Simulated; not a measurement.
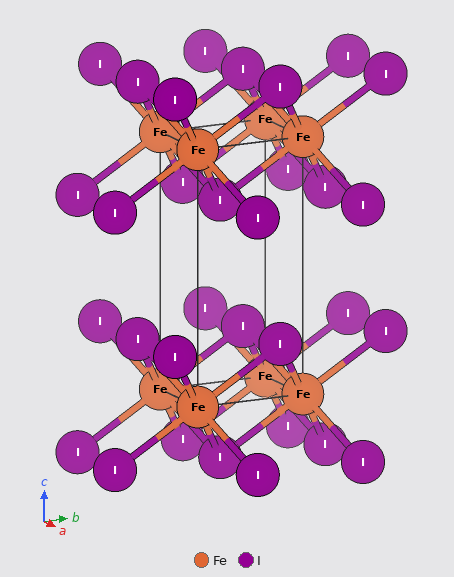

This ball-and-stick model is shown slightly off an axis. The parallelepiped is the conventional unit cell. The bonded neighbours beyond the faces are included.

The composition is FeI₂.

Which known structure type is this?

Answer. Cadmium iodide (CdI₂, 1T) type.

What is Fe bonded to?

Answer. Six I in an octahedral arrangement.

What is the coordination of I?

Answer. Each I has three Fe in a trigonal pyramidal arrangement.

Describe the bonded network.

Answer. The contacts within bonding distance build FeI2 layers parallel to (001).

The structure was taken from a structure as deposited in the Crystallography Open Database. Earlier steps of the study may have refined or changed the cell and positions. The program was used for an electronic-structure calculation on it.

Timing: the run behind this (3 atoms in its input, 3 SCF iterations) needed 69 s of wall time on one thread of Intel Xeon Platinum 8559C (Emerald Rapids), with a peak memory of 0.98 GiB. The host was shared, and the program was a development build.
